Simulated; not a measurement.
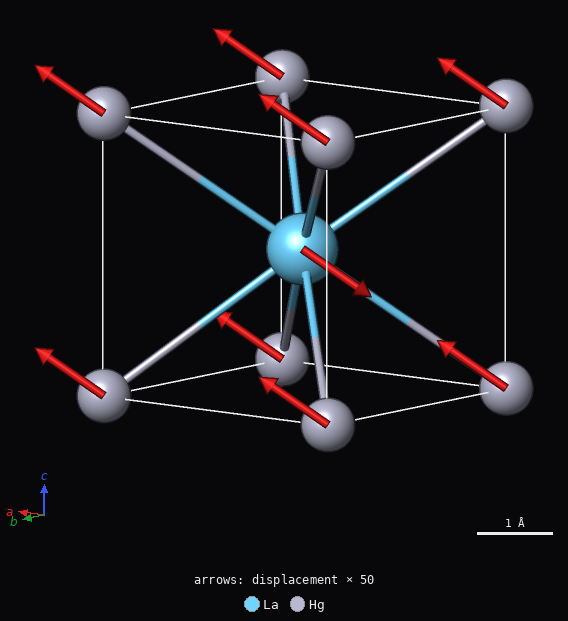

This is a relaxation of crystalline LaHg (set up in P1). The starting structure is drawn; red arrows show the displacements (the part carried along by the change of the cell is left out), magnified 50 times.

A ball-and-stick model of the cell of the calculation, seen from a free direction.

Case: atoms shaken by about 0.05 Å, then relaxed with the cell, LAPW in place of PAW files.

These are results of DFT, r2SCAN, all-electron LAPW, scalar-relativistic, not measurements. Settings: plane-wave cutoff 176 eV; k-point mesh 6 × 6 × 6; occupations fermi dirac; smearing width 0.05 eV; no spin polarisation; potentials kind: all_electron, lapw: { basis_error: 0.001; cell and atoms relaxed; force threshold 0.01 eV/Å; at most 80 steps.

Q: What did the optimiser do to the structure, and how much energy did it gain?

A: The largest moves relative to the cell, 0.023 Å, are those of La and Hg atoms. Largest moves by element: La 0.023 Å, Hg 0.023 Å. The drawn cell changes as follows: a = b = c 3.864 → 3.892 Å (+0.7 %); the volume changes by +2.2 %. Near-neighbour distances that change, for instance: Hg–La 3.302 → 3.371 Å, Hg–La 3.324 → 3.371 Å, Hg–La 3.391 → 3.371 Å, Hg–La 3.353 → 3.371 Å. The space group (tolerance 0.01 Å) goes from Cm (No. 8) to Pm-3m (No. 221). Over 3 accepted moves (4 points after the start) the energy falls by 3.5 meV per atom. The largest force component goes from 0.068 to 0.0002 eV/Å. The pressure goes from 1.30 to 0.00 GPa. The SCF was repeated once at an unchanged geometry on a basis and grid sized afresh for the cell, which shifted the energy by less than 0.05 meV per atom at most.

Timing: the run behind this (2 atoms in its input) took 3.7 min of wall time on one thread (processor not recorded). The command was `dft run input.yaml --threads 1 --pin off --max-ram 2048MiB --backend cpu --events-out ev --progress --plain --runs-dir out`. The program was a development build.
